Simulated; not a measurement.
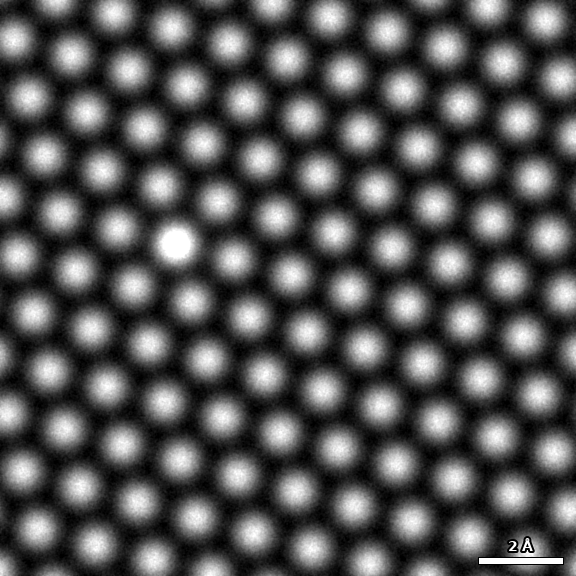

Dark-field STEM-like image of C (R-3m, No. 166) along [001]. Simulated incoherent Z contrast: every atom adds Z^1.7 spread by a probe of 0.95 Å full width; channelling and multiple scattering are left out. Shot noise was added.

The sample is 4 repeats (123.6 Å) thick. One point defect was put into the perfect crystal, without relaxing the atoms around it. Brightness is counted from the darkest point of the image. Host structure: the input geometry of an electronic-structure calculation (not necessarily at equilibrium).

Question: Where is the defect (in Å from the left and the top edge), and what does its contrast suggest?

Answer: At about 4 Å from the left and 6 Å from the top. The column is brighter, which points to a heavier atom. The column holds 40 atoms (C) through the sample, and one C atom is replaced by Ge, so its peak rises to about 160 % of that of its equals.

Run time: the calculation behind this (10 atoms in its input) took 0.65 s (wall time) on 2 threads of Arm Neoverse V2, with a peak memory of 0.29 GiB. The host was shared, and the program was a development build.
